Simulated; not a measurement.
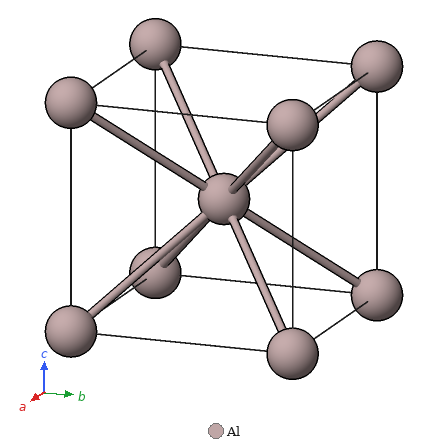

System: Al, space group Im-3m (No. 229). The picture shows the cell.

Structure:
```
CELL_PARAMETERS angstrom
0.00000 -3.18874 0.00000
-3.18874 0.00000 0.00000
0.00000 0.00000 -3.18874
ATOMIC_POSITIONS crystal
Al 0.50000 0.50000 0.50000
Al 0.00000 0.00000 0.00000
```

Displacement pattern for amplitude 1 (x, y, z for each atom, in the order of the cell):
```tsv
atom	x	y	z
Al1	0.00	0.00	1.00
Al2	0.00	0.00	-1.00
```

How it was computed, with an electronic-structure code: a normal mode of the cell frozen into a crystal at growing amplitude, by plane-wave density functional theory with PAW datasets, free energies less that of the undisturbed cell; scalar-relativistic. Level: r2SCAN, no spin polarisation.

- wave cutoff: 500 eV
- k mesh: 18×18×18
- occupations: Gaussian
- smearing width: 0.15 eV
- k shift: (0, 0, 0) (mesh steps)
- start: relaxed

The points at mode amplitude −0.09, −0.03, 0.06 and 0.12 follow from computed ones by symmetry.

Predict the energy change and force along the mode against mode amplitude. The mode amplitude takes the values −0.120, −0.090, −0.060, −0.030, 0.000, 0.015, 0.030, 0.045, 0.060, 0.075, 0.090, 0.105, 0.120 Å.

The energy rises on both sides of the starting structure, which is therefore the lowest of these points. The energy change is 132.6 meV/cell at mode amplitude −0.120 Å and 132.6 meV/cell at 0.120 Å; the lowest computed point is at mode amplitude 0.000 Å (0.0 meV/cell). The force along the mode falls from 2.19 eV/Å at mode amplitude −0.120 Å to −2.19 eV/Å at 0.120 Å, and changes sign near 0.000 Å. The harmonic force constant k (E = k x²/2 near the start) is 18.6 eV/Å².

```
mode amplitude, largest move (Å)  energy change (meV/cell)  force along the mode (eV/Å)
                          -0.120                     132.6                         2.19
                          -0.090                      74.9                         1.65
                          -0.060                      33.4                         1.11
                          -0.030                       8.4                         0.56
                           0.000                       0.0                         0.00
                           0.015                       2.1                        -0.28
                           0.030                       8.4                        -0.56
                           0.045                      18.8                        -0.83
                           0.060                      33.4                        -1.11
                           0.075                      52.1                        -1.38
                           0.090                      74.9                        -1.65
                           0.105                     101.7                        -1.92
                           0.120                     132.6                        -2.19
```

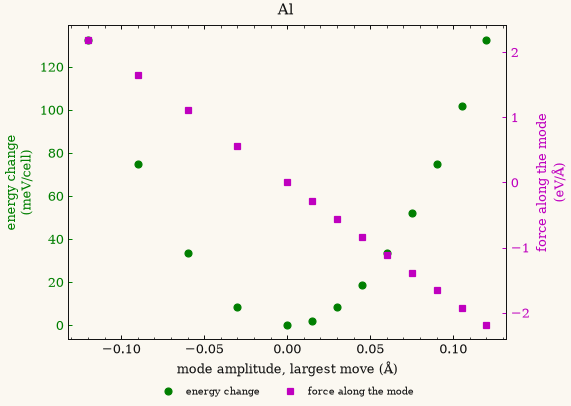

Cost: 9 of the runs behind this (r2SCAN single point; inputs of 2 atoms) took 9.5 to 21 s of wall time each (median 16 s), on 2 threads of Intel Xeon at 2.5 GHz (Skylake/Cascade Lake). Launch command: `dft run input.yaml --threads 2 --pin off --max-ram 5120MiB --backend cpu --events-out ev --progress --plain --runs-dir out`. The hosts were shared with other jobs. The program was a development build.
